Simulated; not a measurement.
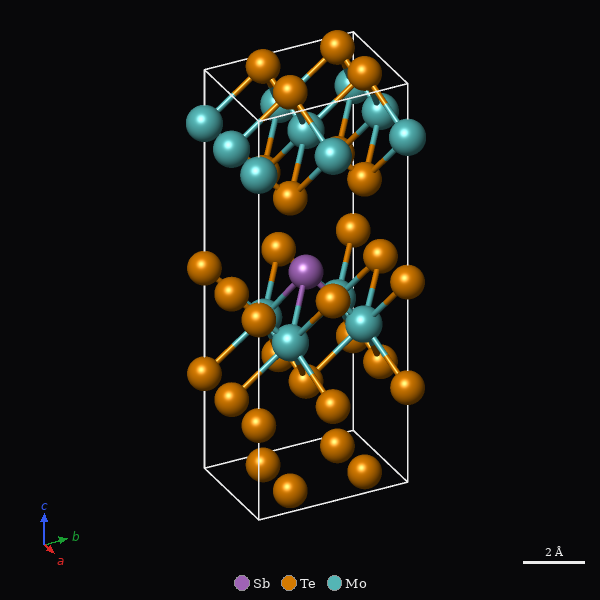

We look at a ball-and-stick model of the crystal slightly off an axis. The wireframe shows the supercell. The host is Te$_{2}$Mo, in a cell of 24 sites, and the cell is neutral.

> What kind of defect was put in?

Antimony on a tellurium site (a substitutional impurity). It is bonded to three Mo in a trigonal pyramidal arrangement at about 2.8 Å.

Level of theory and settings: DFT PBE+D3(BJ), scalar-relativistic, plane waves, PAW, a cutoff energy of 420 eV, Brillouin-zone sampling on a 3×3×2 mesh, Gaussian smearing of 0.01 eV, collinear spins.

> Does the cell have a net magnetic moment?

Yes, a net moment of 0.1 μB per cell in this solution.

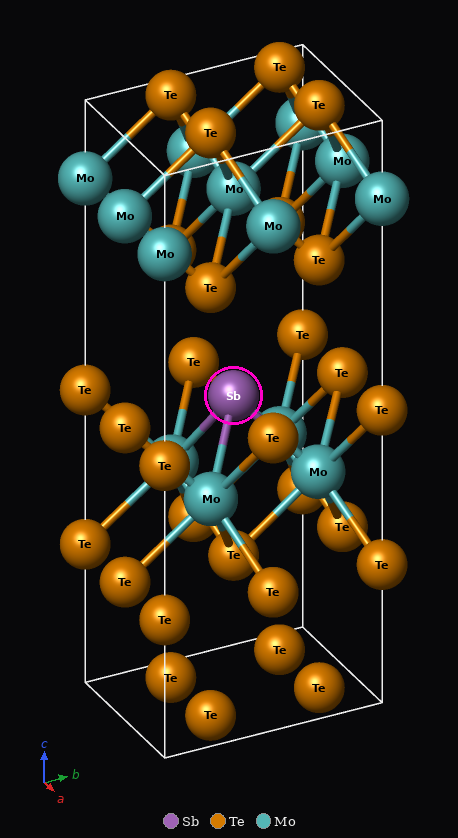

The same cell with a ring at the defect's site.

The atoms were relaxed in the host's cell with DFT PBE+D3(BJ), scalar-relativistic, plane waves, PAW.

Run time: the PBE+D3(BJ) relaxation behind this (24 atoms in its input) took 6.8 min on 4 threads of Intel Xeon 6975P-C (Granite Rapids), with a peak memory of 3.6 GiB. The machine was shared with other jobs. The program was a development build.
